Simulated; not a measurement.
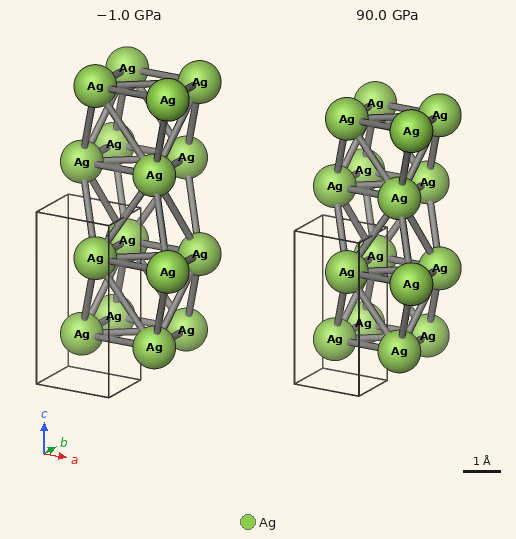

Crystalline Ag (set up in P6_3/mmc), relaxed (cell and atoms) at several target pressures. The picture shows the first and the last member. A ball-and-stick model of the cell of the calculation, repeated 2 × 2 × 2 with one cell outlined, seen slightly off an axis.

Computed with an electronic-structure code: DFT r2SCAN, scalar-relativistic, plane waves, PAW. (plane-wave cutoff 500 eV; k-point mesh 18 × 18 × 10; occupations gaussian; smearing width 0.1 eV; no spin polarisation; cell and atoms relaxed; force threshold 0.008 eV/Å)

```csv
pressure (GPa),volume (Å³/atom),a (Å),c (Å)
−1.0,17.503,2.913,4.763
0.0,17.333,2.904,4.748
1.0,17.163,2.894,4.732
4.0,16.728,2.869,4.692
12.0,?,?,?
25.0,14.821,2.756,4.505
50.0,13.570,2.677,4.373
90.0,12.351,2.594,4.239
```

Q: One row is withheld. What does the calculation give there?

A: Murnaghan's form V = V₀(1 + B′P/B₀)^(−1/B′), with V₀ = 17.333 Å³ from the row at zero pressure, fits the other rows with B₀ = 107 GPa and B′ = 4.75 (largest miss 0.019 Å³). At 12.0 GPa it gives 17.333 × (1 + 4.75 × 12.0/107)^(−1/4.75) = 15.843 Å³ per atom. The calculation gives 15.832 Å³/atom (a = 2.817 Å, c = 4.607 Å). The estimate is 0.011 Å³/atom too high. From the first member to the last: Ag–Ag 2.916 → 2.595 Å.

The whole series:

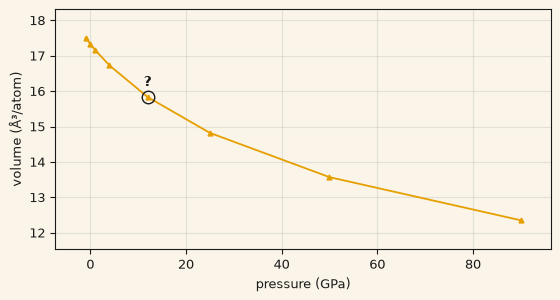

Whether another phase lies lower wasn't checked.

Run times: 8 of the runs behind this (inputs of 2 atoms) needed 31 s to 2.2 min of wall time each (median 1.8 min), on one thread of AMD EPYC 9R45 (Zen 5) or Intel Xeon at 2.5 GHz (Skylake/Cascade Lake). Among them: r2SCAN cell relaxation, 31 s. Launch command: `dft run input.yaml --threads 1 --pin off --max-ram 2560MiB --backend cpu --events-out ev --progress --plain --runs-dir out`. The hosts were shared, and the program was a development build.
